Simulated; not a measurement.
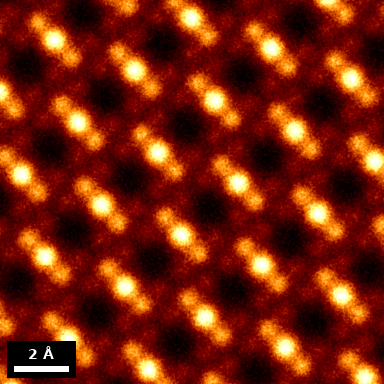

iDPC-like image of a crystal. Simulated as the projected potential of neutral atoms (B = 0.3 Å²) blurred by a 0.50 Å probe, the thin-sample limit of integrated differential phase contrast. Shot noise was added.

> What two-dimensional lattice does the image show, and how large is its cell?

The pattern repeats on a centred rectangular net of 2.8 × 5.6 Å.

> What is the plane group of the image?

c2mm: perpendicular mirror lines on a centred net, with further twofold points between them.

The crystal is ScCuO$_{2}$ (P6_3/mmc, No. 194) seen along [201]. Structure: coordinates from a relaxation with DFT, PAW plane waves, r2scan.

Cost: the run behind this (8 atoms in its input) took 67 s of wall time on 2 threads of Arm Neoverse V1, with a peak memory of 0.74 GiB. The host was shared, and the program was a development build.
